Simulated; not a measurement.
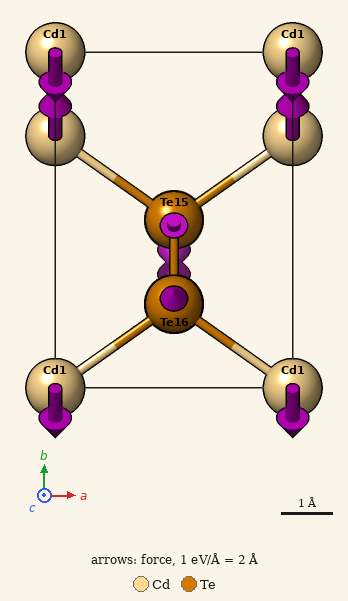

Starting geometry of an interface cell of composition CdTe with the computed forces as purple arrows. The picture is a ball-and-stick view of the cell of the calculation, seen along the c axis.

Case: antiphase boundary on (1 1 0), species swapped.

These are results of DFT PBE, scalar-relativistic, plane waves, PAW, not measurements. Set-up: plane-wave cutoff 420 eV; k-point mesh 6 × 4 × 2; occupations gaussian; smearing width 0.05 eV; no spin polarisation; cell relaxed at fixed a, b, alpha, beta, gamma; force threshold 0.02 eV/Å; at most 45 steps.

**Is this structure relaxed? If not, where do the atoms go?**

It isn't relaxed: the largest force vector, on Cd atoms, is 0.70 eV/Å. The final displacements have little in common with the starting forces (cosine between the two patterns 0.30). The largest moves relative to the cell, 0.46 Å, are those of Cd atoms. Largest moves by element: Cd 0.46 Å, Te 0.43 Å. The volume changes by +1.3 %, with a unchanged at 4.679 Å, b unchanged at 6.617 Å, c 18.717 → 18.967 Å (+1.3 %). Near-neighbour distances that change, for instance: Cd–Cd 2.865 → 2.699 Å, Cd–Te 2.865 → 2.983 Å, Cd–Te 2.865 → 2.931 Å, Te–Te 2.865 → 2.824 Å. Bond angles that change, for instance: Te–Te–Cd 109.5° → 100.6°, Te–Cd–Te 109.5° → 101.2°, Cd–Te–Cd 109.5° → 117.7°. After 6 accepted moves (8 points after the start) the energy has fallen by 0.545 eV per cell of the calculation. Largest force component: 0.5 eV/Å at the start, 0.0013 eV/Å at the end. The pressure goes from 1.17 to 0.30 GPa. The line search rejected the trial step at point 6 of the run, counted from 0. The SCF was repeated once at an unchanged geometry on a basis and grid sized afresh for the cell, which shifted the energy by 1.6 meV per cell of the calculation at most. The run took 6 min on 2 threads of Intel(R) Xeon(R) 6975P-C (Granite Rapids), on a shared host, peak memory 2.3 GiB.
